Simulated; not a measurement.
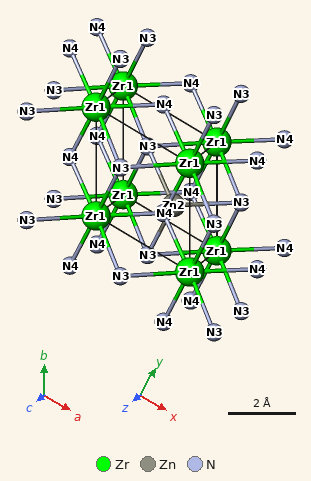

A scan of crystalline ZrZnN2 (P3m1): the cell is strained equally along x and y, with the atoms kept at their fractional coordinates. x, y and z are the Cartesian axes of the input. The picture shows the reference cell. The picture is a ball-and-stick view of the cell of the calculation, seen along the c axis, with a slight tilt.

The calculation used DFT PBE, scalar-relativistic, plane waves, PAW. Settings: plane-wave cutoff 420 eV; k-point mesh 9 × 9 × 6; occupations gaussian; smearing width 0.05 eV; no spin polarisation. Energies (free energies at the smearing named) are counted from the cell as listed in its source, which wasn't relaxed.

```
Zr Zn N
1.0
     3.28126    0.00000    0.00000
    -1.64063    2.84165    0.00000
     0.00000    0.00000    5.28227
Zr Zn N
1 1 2
Direct
  0.00000 0.00000 0.00213
  0.66667 0.33333 0.45003
  0.33333 0.66667 0.26049
  0.66667 0.33333 0.81732
```

Predict the energy profile (the strain: −0.1500, −0.1125, −0.0750, 0.0000, 0.0375, 0.0750, 0.1125, 0.1500).

```
 strain  energy change (meV/atom)
−0.1500                      1382
−0.1125                       719
−0.0750                       301
 0.0000                         0
 0.0375                        37
 0.0750                       159
 0.1125                       341
 0.1500                       565
```

Of the computed points the lowest is at the strain 0.00, 0 meV/atom. The end points stand at 1382 meV/atom (−0.15) and 565 meV/atom (0.15). The unrelaxed reference is under a pressure of 2.4 GPa, which tilts the curve. The distortion keeps the space group P3m1. At the strain −0.15 the cell of the drawing goes a 3.281 → 2.789 Å, b 3.281 → 2.789 Å.

The computed profile:

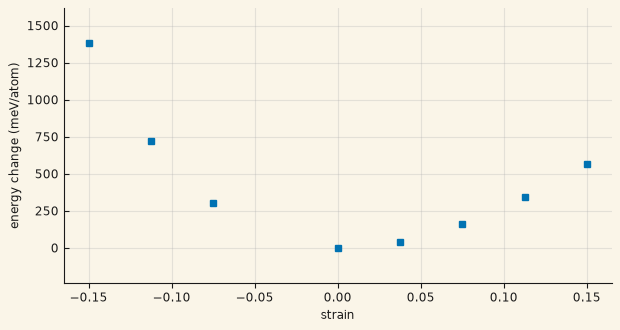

Time and hardware: 8 of the runs behind this (PBE single point; inputs of 4 atoms) took 6.3 to 12 s of wall time each (median 7.8 s), on one thread (processor not recorded). Launch command: `dft run input.yaml --threads 1 --pin off --max-ram 1228MiB --backend cpu --events-out ev --progress --plain --runs-dir out`. The program was a development build.
